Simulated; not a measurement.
# Geometry relaxation, with input and output: Si$_{5}$C$_{4}$ (part 4 of 4)

Continued. System: Si$_{5}$C$_{4}$ (slab, 9 atoms in the cell). Method: DFT PBE, scalar-relativistic, plane waves, PAW, PAW set soft_1, spin-polarised; cutoff 420 eV, 9×9×1 k-mesh, Gaussian smearing of 0.05 eV, collinear spins. The structure derives from an entry of the Crystallography Open Database. The input holds or restrains some coordinates.

Geometry of the input (Å; fractional positions):
```
3.0920  0.0000  0.0000
-1.5460  2.6778  0.0000
0.0000  0.0000  23.7337
C  0.3333  0.6667  0.1685
Si 0.6667  0.3333  0.1951
C  0.6667  0.3333  0.2754
Si 0.3333  0.6667  0.3020
C  0.3333  0.6667  0.3836
Si 0.6667  0.3333  0.4086
C  0.6667  0.3333  0.4916
Si 0.3333  0.6667  0.5155
Si 0.5000  1.3333  0.6045
```

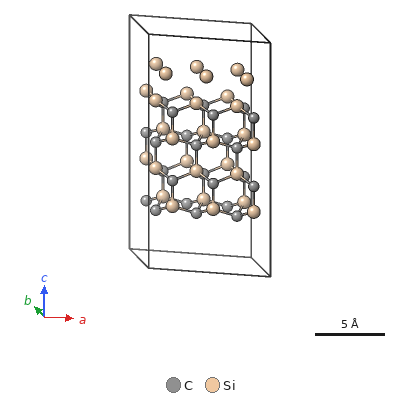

Fig. 1: The geometry at step 3 of the log (ball-and-stick view of the 3 × 2 repeat of the cell, with the vacuum cut short, seen slightly off an axis).

## Output, continued
```
Work function:   Φ+ = 4.8187 eV   Φ− = 5.7079 eV
Levels:          The Fermi level and band energies are counted from a zero that moves with the ramp; work functions are not
--- Per-component energies (eV) ---
  E_band       = -139.069480
  E_kinetic    = 560.432982
  E_local      = -14710.652155  (includes V_loc(G=0)·N_el)
  E_nonlocal   = 203.327219
  E_hartree    = 7159.990388
  E_xc         = -473.878121
  E_vxc        = -475.311324  (∫ρ·V_xc dr)
  E_paw        = -2956.262596  (= ΣΔE_a)
  E_vpaw       = -37.323745  (= ΣTr[D̂ρ^β])
  E_aug_tail   = 0.000257  (compensation charges beyond the density's cutoff)
  E_efield     = 0.000762  (sawtooth field / dipole correction)
  E_vefield    = 0.452275  (∫n·V_field dr)
  E_ewald      = 6036.944100
  E_smearing   = -0.002733  (= −TS)
  E_closure    = 0.000000  (closes the sum)
  Σ components = -4180.099896   (vs F -4180.099896, Δ=0.00e0)
--- Forces (eV/Å), atoms counted from 1 ---
  atom   1  C     -0.00035847    -0.00084764     2.52228317
  atom   2  Si     0.00201017     0.00260340    -2.86941995
  atom   3  C     -0.00080836     0.00428110     0.79555442
  atom   4  Si     0.00790192     0.00084005    -0.27110354
  atom   5  C      0.02332252     0.00100812    -0.46992725
  atom   6  Si     0.06792944     0.00857111     0.52329892
  atom   7  C      0.20549035     0.03028844    -1.63265991
  atom   8  Si     0.12310129    -0.13359385     1.40398578
  atom   9  Si    -0.42859465     0.08685164    -0.00200085
  max |Σ_I F_I| component: 1.08e-5 eV/Å
--- Band table (eV; the first three rows and the last of 82) ---
  k-point 0 ↑: bands = ["-13.7520", "-12.8904", "-11.7760", "-10.0973", "-7.5638", "-5.6417", "-3.5789", "-1.2389", "0.1346", "0.1415", "0.6219", "0.6290", "1.1030", "1.1134", "1.1845", "2.4732", "2.5813", "2.5815", "6.0486", "6.3221", "7.1152", "7.7493", "7.8243", "8.0291", "8.0909", "8.2245", "8.4876", "8.5132"]
  k-point 1 ↑: bands = ["-13.5420", "-12.6838", "-11.5765", "-9.8953", "-7.3452", "-5.4569", "-3.4382", "-1.2228", "-0.9101", "-0.2507", "-0.1727", "0.1752", "0.3623", "0.9027", "1.3388", "1.6306", "2.3473", "2.6716", "6.0362", "6.5917", "6.9970", "7.3467", "7.7573", "7.9377", "8.2190", "8.3923", "8.5516", "8.5696"]
  k-point 2 ↑: bands = ["-12.9233", "-12.0777", "-10.9966", "-9.3060", "-6.7163", "-4.9691", "-3.4429", "-2.7041", "-2.4062", "-1.5718", "-0.8402", "-0.7883", "-0.2120", "0.0089", "0.4158", "1.5902", "1.8294", "2.7905", "4.0823", "5.7173", "6.1571", "6.5427", "7.0243", "7.8180", "8.0340", "8.3744", "8.6855", "9.1377"]
  k-point 40 ↓: bands = ["-11.2576", "-10.5419", "-9.6813", "-8.3606", "-6.3609", "-5.7631", "-4.9398", "-4.4965", "-3.6824", "-2.9464", "-2.4460", "-1.8218", "-1.4756", "-0.9936", "-0.6157", "0.1639", "0.5222", "1.4199", "2.3937", "4.3967", "5.3136", "5.7391", "5.9455", "6.6412", "7.1067", "7.8542", "8.4032", "9.0757"]
--- Relaxed structure (4 steps of the walk, 4 accepted, 0 SCFs on fresh bases) ---
  F+E_penalty+E_count = -4180.09989646 eV   max|allowed force component| = 2.001e-3 eV/Å
  atoms:
    - { symbol: C, position: [0.3333333333, 0.6666666667, 0.1685364598] }
    - { symbol: Si, position: [0.6666666667, 0.3333333333, 0.1950726408] }
    - { symbol: C, position: [0.6666666667, 0.3333333333, 0.2754269373] }
    - { symbol: Si, position: [0.3333333333, 0.6666666667, 0.3019631184] }
    - { symbol: C, position: [0.3333333333, 0.6666666667, 0.3835939576] }
    - { symbol: Si, position: [0.6666666667, 0.3333333333, 0.4085742396] }
    - { symbol: C, position: [0.6666666667, 0.3333333333, 0.4915758428] }
    - { symbol: Si, position: [0.3333333333, 0.6666666667, 0.5154576781] }
    - { symbol: Si, position: [0.5, 1.3333333333, 0.6116503965222594] }
--- Löwdin populations: 9 sites ---
  site symbol       q [e]    m [muB]
     0      C      4.6506    -0.8029
     1     Si      3.0329     0.0355
     2      C      4.9252    -0.1105
     3     Si      2.9938    -0.0078
     4      C      4.9320    -0.0183
     5     Si      3.0005     0.0051
     6      C      4.9033    -0.0020
     7     Si      3.1938     0.0112
     8     Si      3.9532     0.0263
  spilling = 0.011523 (of n_electrons = 36.000000)
```

## File populations.tsv
```
# site	symbol	l	j	q_up	q_dn
# orbitals = lowdin
# n_electrons = 36.000000
# spilling = 0.011523
0	C	0_2S	-	0.586147	0.667337
0	C	1_2P	-	1.337673	2.059403
1	Si	0_3S	-	0.488667	0.478441
1	Si	1_3P	-	1.045532	1.020225
2	C	0_2S	-	0.575455	0.592948
2	C	1_2P	-	1.831853	1.924908
3	Si	0_3S	-	0.481007	0.483995
3	Si	1_3P	-	1.011992	1.016766
4	C	0_2S	-	0.575326	0.577514
4	C	1_2P	-	1.881505	1.897637
5	Si	0_3S	-	0.486015	0.484986
5	Si	1_3P	-	1.016782	1.012688
6	C	0_2S	-	0.586039	0.584238
6	C	1_2P	-	1.864593	1.868427
7	Si	0_3S	-	0.509913	0.507175
7	Si	1_3P	-	1.092626	1.084133
8	Si	0_3S	-	0.863195	0.862818
8	Si	1_3P	-	1.126579	1.100639
```

## Trajectory as extended XYZ (Å, eV, eV/Å), 4 frames, from step=1 to step=4
```
9
Lattice="3.0920 0.0000 0.0000 -1.5460 2.6778 0.0000 0.0000 0.0000 23.7337" Properties=species:S:1:pos:R:3:forces:R:3 step=1 energy=-4180.05510
C     0.0000    1.7852    4.0000    0.0000  -0.0006   2.5381
Si    1.5460    0.8926    4.6298    0.0011   0.0030  -2.9077
C     1.5460    0.8926    6.5369   -0.0023   0.0045   0.8590
Si    0.0000    1.7852    7.1667    0.0055   0.0016  -0.3480
C     0.0000    1.7852    9.1041    0.0229   0.0021  -0.3791
Si    1.5460    0.8926    9.6970    0.0568   0.0036   0.4145
C     1.5460    0.8926   11.6669    0.2455   0.0196  -1.8183
Si    0.0000    1.7852   12.2337    0.0198  -0.0668   1.0756
Si   -0.5153    3.5704   14.3466   -0.3492   0.0330   0.5656
9
Lattice="3.0920 0.0000 0.0000 -1.5460 2.6778 0.0000 0.0000 0.0000 23.7337" Properties=species:S:1:pos:R:3:forces:R:3 step=2 energy=-4180.09316
C     0.0000    1.7852    4.0000   -0.0002  -0.0007   2.5278
Si    1.5460    0.8926    4.6298    0.0017   0.0027  -2.8829
C     1.5460    0.8926    6.5369   -0.0014   0.0043   0.8184
Si    0.0000    1.7852    7.1667    0.0071   0.0011  -0.2979
C     0.0000    1.7852    9.1041    0.0235   0.0014  -0.4390
Si    1.5460    0.8926    9.6970    0.0644   0.0081   0.4838
C     1.5460    0.8926   11.6669    0.2214   0.0272  -1.7097
Si    0.0000    1.7852   12.2337    0.0927  -0.1089   1.2967
Si   -0.5153    3.5704   14.4475   -0.4089   0.0648   0.2027
9
Lattice="3.0920 0.0000 0.0000 -1.5460 2.6778 0.0000 0.0000 0.0000 23.7337" Properties=species:S:1:pos:R:3:forces:R:3 step=3 energy=-4180.09990
C     0.0000    1.7852    4.0000   -0.0004  -0.0008   2.5222
Si    1.5460    0.8926    4.6298    0.0020   0.0026  -2.8694
C     1.5460    0.8926    6.5369   -0.0008   0.0043   0.7954
Si    0.0000    1.7852    7.1667    0.0079   0.0008  -0.2711
C     0.0000    1.7852    9.1041    0.0233   0.0010  -0.4698
Si    1.5460    0.8926    9.6970    0.0679   0.0086   0.5233
C     1.5460    0.8926   11.6669    0.2055   0.0303  -1.6326
Si    0.0000    1.7852   12.2337    0.1231  -0.1336   1.4039
Si   -0.5153    3.5704   14.5168   -0.4286   0.0869  -0.0020
9
Lattice="3.0920 0.0000 0.0000 -1.5460 2.6778 0.0000 0.0000 0.0000 23.7337" Properties=species:S:1:pos:R:3:forces:R:3 step=4 energy=-4180.09990
C     0.0000    1.7852    4.0000   -0.0004  -0.0008   2.5223
Si    1.5460    0.8926    4.6298    0.0020   0.0026  -2.8694
C     1.5460    0.8926    6.5369   -0.0008   0.0043   0.7956
Si    0.0000    1.7852    7.1667    0.0079   0.0008  -0.2711
C     0.0000    1.7852    9.1041    0.0233   0.0010  -0.4699
Si    1.5460    0.8926    9.6970    0.0679   0.0086   0.5233
C     1.5460    0.8926   11.6669    0.2055   0.0303  -1.6327
Si    0.0000    1.7852   12.2337    0.1231  -0.1336   1.4040
Si   -0.5153    3.5704   14.5168   -0.4286   0.0869  -0.0020
```

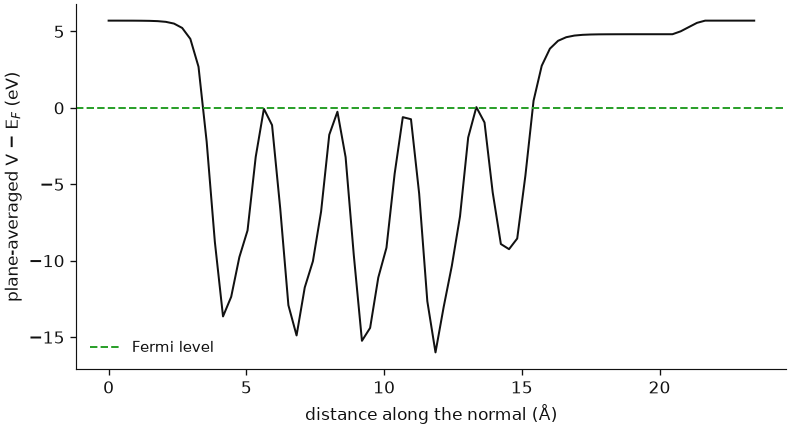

Fig. 2: Plane average of the electrostatic potential energy of an electron across the cell, from the Fermi level. The vacuum level lies 4.82 eV above the Fermi level on the upper side and 5.71 eV on the lower.

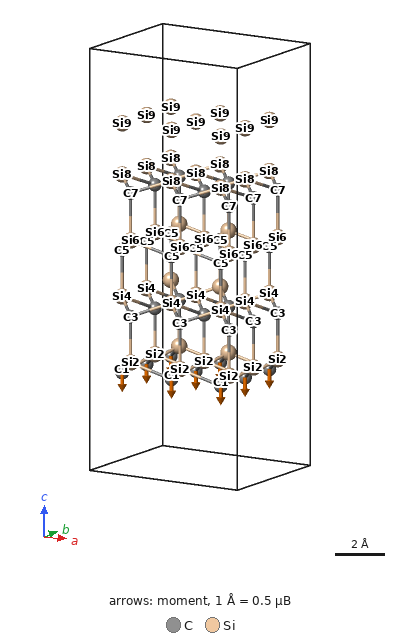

Fig. 3: Magnetic moments of the sites as orange arrows (ball-and-stick view of the 3 × 3 repeat of the cell, with the vacuum cut short, seen slightly off an axis; atoms are numbered from 1 in the order of the input); small moments hardly show. The run is collinear, so the axis drawn is arbitrary. Site moments: C1 (−0.41 μB); C3 (−0.07 μB). They are counted near the atoms and needn't add up to the moment of the cell.

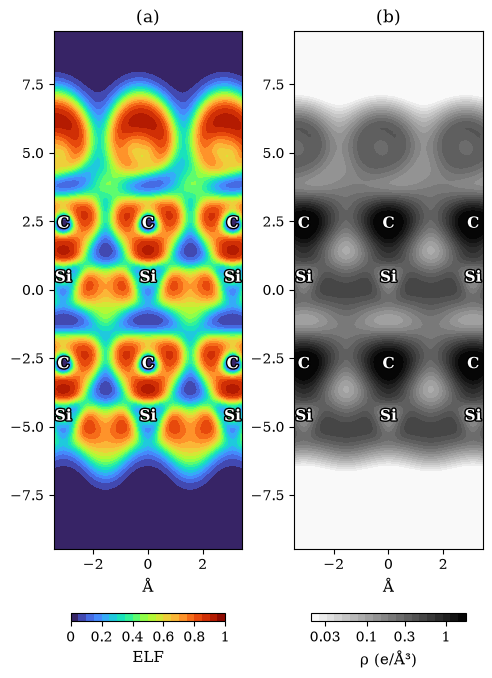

Fig. 4: (a) ELF; (b) valence pseudo-density on the (11̄0) plane of the calculation cell, a cut from vacuum to vacuum. The density dies away to nearly zero in the vacuum. The fields are those of the smooth PAW valence density.

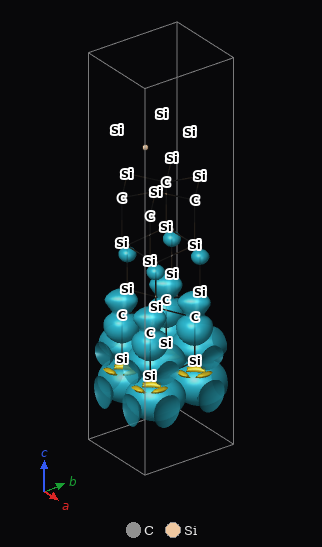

Fig. 5: Isosurfaces of the magnetisation density (up minus down) at +0.01 (yellow) and −0.01 e/Å³ (cyan), seen slightly off an axis. Sticks mark near contacts. The largest spin moments sit on C: −0.4 μB in one cell of 9 atoms: a single local moment. The cell of the calculation (9 atoms) carries 0.9 μB net.

## Results in brief

| quantity | value |
| --- | --- |
| outcome | converged under the restraints of the input |
| electrons treated | 36 |
| free energy | −4180.0999 eV |
| work function, top face | 4.82 eV |
| work function, bottom face | 5.71 eV |
| Fermi energy | 2.667 eV |
| gap on the k-point mesh | none (metallic) |
| net moment of the cell | −0.88 μB |
| integrated absolute moment | 1.01 μB |
| final volume | 196.51 Å³ |
| work function (upper face) | 4.82 eV |
| largest force (length of the vector) at the end, held atoms and coordinates included | 2.869 eV/Å |
| hardware | 1 thread of Intel Xeon @ 2.50GHz (Skylake/Cascade Lake), 32 GiB of memory available, shared host |
| wall time | 4.8 min |
| peak memory | 0.73 GiB |

## Remarks

The program warns: the exchange-correlation potential is rough where the density is thin.
